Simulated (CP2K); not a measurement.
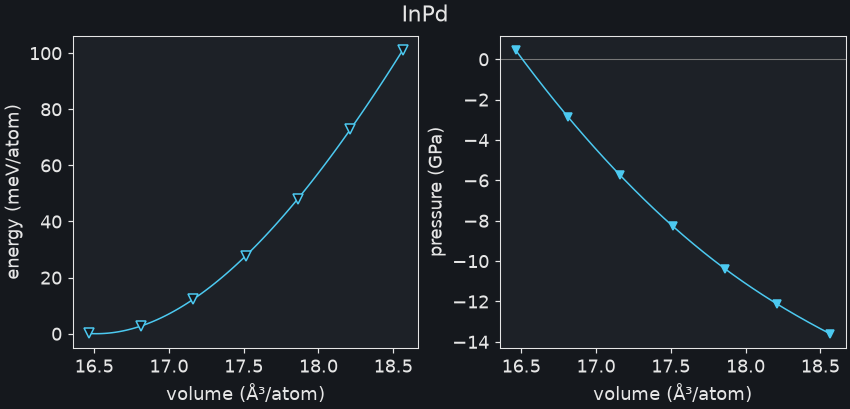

The figure shows the energy and pressure against volume for InPd, space group Pm-3m (No. 221).

Cell as given: a = 3.272 Å, b = 3.272 Å, c = 3.272 Å, α = 90.00°, β = 90.00°, γ = 90.00°; 2 atoms.

Calculation (CP2K 2026.2): DFT in Gaussian orbitals with a plane-wave density, no spin polarisation; energies at scaled volumes of the given cell, shape and fractions fixed, counted from the fit's minimum, third-order Birch-Murnaghan fit. Level: LDA.

- k mesh: 8×8×8
- occupations: Fermi–Dirac
- smearing width: 0.05 eV
- potentials: GTH PADE with UZH TZVP basis
- density cutoff: 6803 eV
- program settings: ngrids 5, basis sets In TZVP-MOLOPT-PBE-GTH-q13, basis sets Pd TZVP-MOLOPT-PBE-GTH-q18, cutoff ry 500 Ry, rel cutoff ry 60 Ry

Tabulate the plotted points.

```json
{"volume (Å³/atom)": "16.46", "energy (meV/atom)": "0", "pressure (GPa)": "0.45"}
{"volume (Å³/atom)": "16.81", "energy (meV/atom)": "3", "pressure (GPa)": "-2.86"}
{"volume (Å³/atom)": "17.16", "energy (meV/atom)": "12", "pressure (GPa)": "-5.76"}
{"volume (Å³/atom)": "17.51", "energy (meV/atom)": "28", "pressure (GPa)": "-8.27"}
{"volume (Å³/atom)": "17.86", "energy (meV/atom)": "48", "pressure (GPa)": "-10.39"}
{"volume (Å³/atom)": "18.21", "energy (meV/atom)": "73", "pressure (GPa)": "-12.14"}
{"volume (Å³/atom)": "18.56", "energy (meV/atom)": "101", "pressure (GPa)": "-13.60"}
```

Caveats: the fit and the printed pressures may not fully agree, or the minimum may lie near the end of the range.

The LDA equation of state behind this (2 atoms in its input) took 12 min of wall time on one thread of Intel Xeon Platinum 8488C (Sapphire Rapids). The host was shared, so the time is rough.
